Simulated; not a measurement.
# Calculations on Hf$_{2}$S

**1. Relaxation**

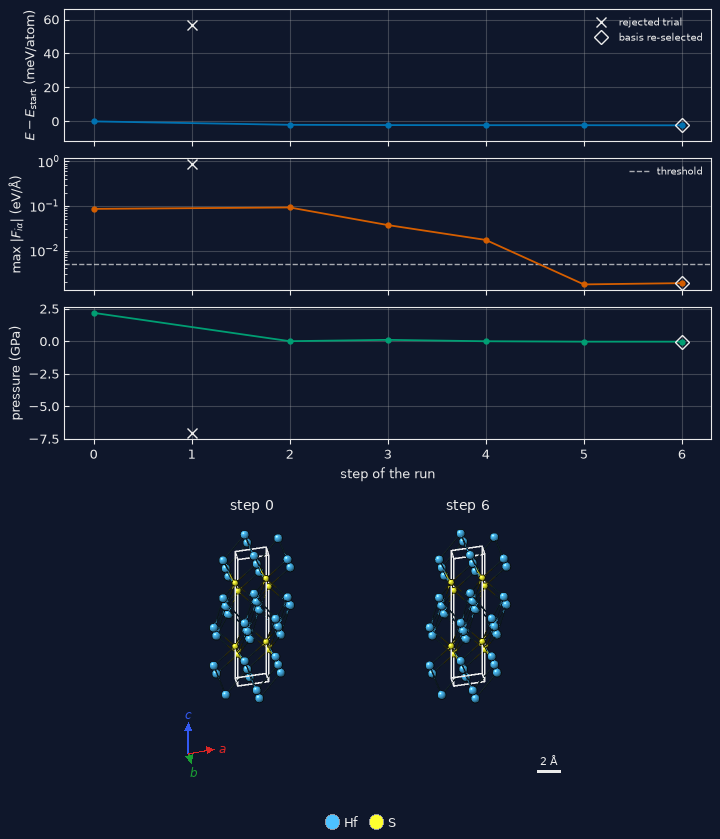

First and last geometry of a relaxation of solid Hf$_{2}$S (set up in P6_3/mmc), with the history of the run. The picture is a ball-and-stick view of the cell of the calculation, seen from a free direction.

Computed with DFT PBE, scalar-relativistic, plane waves, PAW. Settings: plane-wave cutoff 420 eV; k-point mesh 12 × 12 × 4; occupations gaussian; smearing width 0.1 eV; no spin polarisation; cell and atoms relaxed; force threshold 0.005 eV/Å; at most 80 steps.

Read the history and describe the run.

Answer. It converged. After 4 accepted moves (6 points after the start) the energy has fallen by 2.3 meV per atom. Largest force component: 0.086 eV/Å at the start, 0.0019 eV/Å at the end. Pressure: 2.19 GPa at the start and −0.03 GPa at the end. The line search rejected the trial step at point 1 of the run, counted from 0. At 1 point the geometry stayed and the basis and grid were re-selected for the new cell (energy shift of 0.1 meV per atom at most each time). The largest moves relative to the cell, 0.005 Å, are those of Hf atoms. S stays in place. The volume changes by +1.6 %, with a = b 3.374 → 3.388 Å (+0.4 %), c 11.717 → 11.805 Å (+0.7 %). Among the contacts that change: Hf–Hf 3.051 → 3.077 Å, Hf–Hf 3.374 → 3.388 Å, Hf–S 2.622 → 2.634 Å. The space group stays P6_3/mmc (No. 194).

**2. Relaxation**

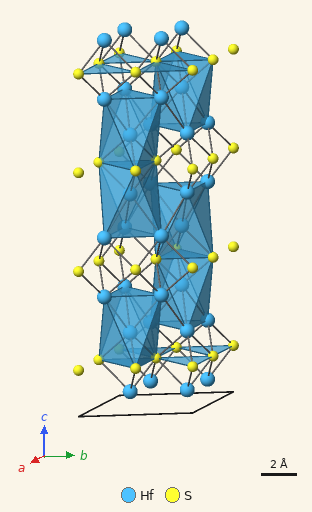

This is the input geometry for a relaxation of a slab of composition Hf2S (cut from the P6_3/mmc phase). The picture is a polyhedral view of the 2 × 2 repeat of the cell, outlined in the plane, without the vacuum, seen slightly off an axis.

Case: (0 0 1) slab, atoms relaxed. The slab is the (0 0 1) face of Hf2S.

Theory: DFT PBE, scalar-relativistic, plane waves, PAW.

Input file:
```yaml
crystal:
  lattice:
    - [3.3881782043, 0.0, 0.0]
    - [-1.6940891022, 2.9342483975, 0.0]
    - [0.0, 0.0, 36.2348087305]
  atoms:
    - { symbol: Hf, position: [0.3333333333, 0.6666666667, 0.2069832921] }
    - { symbol: S, position: [0.0, 0.0, 0.2556553666] }
    - { symbol: Hf, position: [0.3333333333, 0.6666666667, 0.3043274411] }
    - { symbol: Hf, position: [0.6666666667, 0.3333333333, 0.3698797144] }
    - { symbol: S, position: [0.0, 0.0, 0.4185517889] }
    - { symbol: Hf, position: [0.6666666667, 0.3333333333, 0.4672238633] }
    - { symbol: Hf, position: [0.3333333333, 0.6666666667, 0.5327761367] }
    - { symbol: S, position: [0.0, 0.0, 0.5814482111] }
    - { symbol: Hf, position: [0.3333333333, 0.6666666667, 0.6301202856] }
    - { symbol: Hf, position: [0.6666666667, 0.3333333333, 0.6956725589] }
    - { symbol: S, position: [0.0, 0.0, 0.7443446334] }
    - { symbol: Hf, position: [0.6666666667, 0.3333333333, 0.7930167079] }
basis:
  ecutwfc: 420
kpoints:
  mp_grid: { grid: [12, 12, 1] }
hamiltonian:
  xc: pbe
scf:
  occupations: { method: gaussian, width: 0.1 }
output:
  forces: true
  eigenvalues: true
relax:
  adjacent_minimum: "off"
  f_tol: 0.02
  max_steps: 60
efield:
  axis: 3
  dipole_correction: true
  ramp_width: 0.04
```

Launched with:
```bash
dft run input.yaml --threads 1 --pin off --max-ram 2560MiB --backend cpu --events-out ev --progress --plain --runs-dir out
```

### Where does the relaxation end?

The energy falls by 20.6 meV per cell of the calculation in 2 accepted moves (3 points after the start). Largest force component: 0.32 eV/Å at the start, 0.0094 eV/Å at the end. The line search rejected the trial step at point 1 of the run, counted from 0. The largest moves relative to the layer's centre, 0.053 Å, are those of Hf1 and Hf12. Hf12 goes along the normal (−c). Largest moves by element: Hf 0.053 Å, S 0.004 Å. The lattice vectors keep their values. Among the contacts that change: Hf10–Hf12 3.527 → 3.458 Å, Hf1–S2 2.634 → 2.601 Å, Hf3–Hf4 3.077 → 3.091 Å, Hf10–S11 2.634 → 2.620 Å.

The end point in the same view:

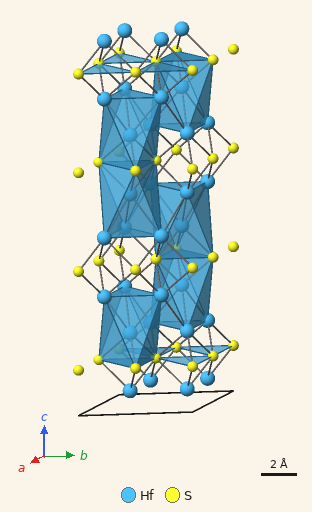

**3. A change**

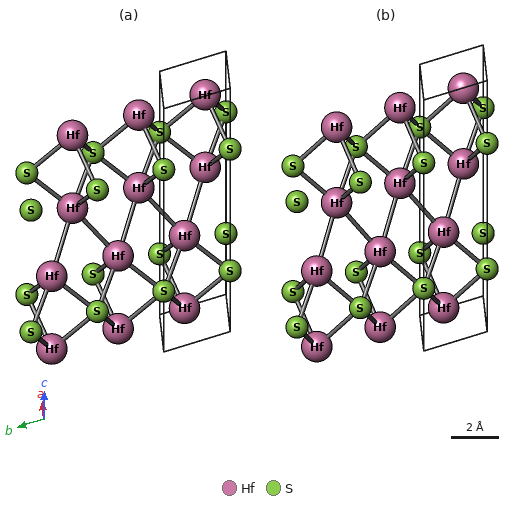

Left: solid Hf2S (set up in P6_3/mmc). Right: the same structure after one change, at the same scale. Style: ball-and-stick. Shown: the cell of the calculation, repeated 1 × 3 × 1 with one cell outlined, from a free direction.

These are results of DFT PBE, scalar-relativistic, plane waves, PAW, not measurements. Settings: plane-wave cutoff 420 eV; k-point mesh 12 × 12 × 4; occupations gaussian; smearing width 0.1 eV; no spin polarisation.

Q: What distinguishes the right structure from the left one?

A: Biaxial strain in the a–b plane, −4.5 %, is applied. The c axis and the atoms are relaxed.

Q: How do the computed properties respond?

A: Energy change: +58.5 meV per atom. Pressure: 0.0 GPa before, 7.7 GPa after. The principal stresses (compression positive) are 0.0 GPa along c and 11.5 GPa across it. The drawn cell changes as follows: a = b 3.388 → 3.236 Å (−4.5 %), c 11.805 → 12.181 Å (+3.2 %); the volume changes by −5.9 %. The largest moves relative to the cell, 0.015 Å, are those of Hf atoms. S stays in place. Near-neighbour distances before and after: Hf–Hf 3.077 → 3.059 Å, Hf–S 2.634 → 2.618 Å. The space group stays P6_3/mmc (No. 194).

**4. Series**

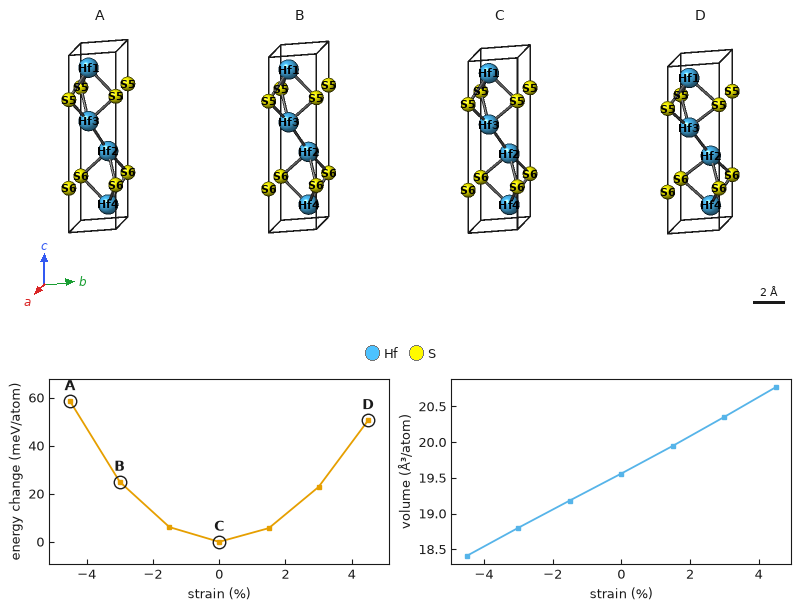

Members of a series of calculations on crystalline Hf$_{2}$S (set up in P6_3/mmc), marked on the first curve. A ball-and-stick model of the cell of the calculation, seen slightly off an axis.

Method: DFT PBE, scalar-relativistic, plane waves, PAW. (plane-wave cutoff 420 eV; k-point mesh 12 × 12 × 4; occupations gaussian; smearing width 0.1 eV; no spin polarisation)

> Which kind of strain is it, and how does the structure respond?

Biaxial strain in the a–b plane, c and atoms relaxed. A (strain −4.5 %): energy change 58.5 meV/atom, volume 18.41 Å³ per atom. B (strain −3.0 %): energy change 25.0 meV/atom, volume 18.80 Å³ per atom. C (strain 0.0 %): energy change 0.0 meV/atom, volume 19.56 Å³ per atom. D (strain 4.5 %): energy change 50.6 meV/atom, volume 20.77 Å³ per atom. The rest compares A with D. Cell: a = b 3.236 → 3.541 Å (+9.4 %), c 12.181 → 11.479 Å (−5.8 %). Volume +12.8 %. Near-neighbour distances before and after: Hf–Hf 3.059 → 3.102 Å, Hf–S 2.618 → 2.661 Å.

Wall-clock times, where recorded: PBE single point (6 atoms), 28 s; PBE cell relaxation (7 runs, 6 atoms), 2.9 to 4.2 min each; PBE relaxation (12 atoms), 9.7 min. They ran on one thread of AMD EPYC 7R43 (Zen 3) or Intel Xeon Platinum 8175M (Skylake/Cascade Lake). The times give a sense of scale, and aren't a controlled comparison. The hosts were shared, so the times are rough. The program was a development build.
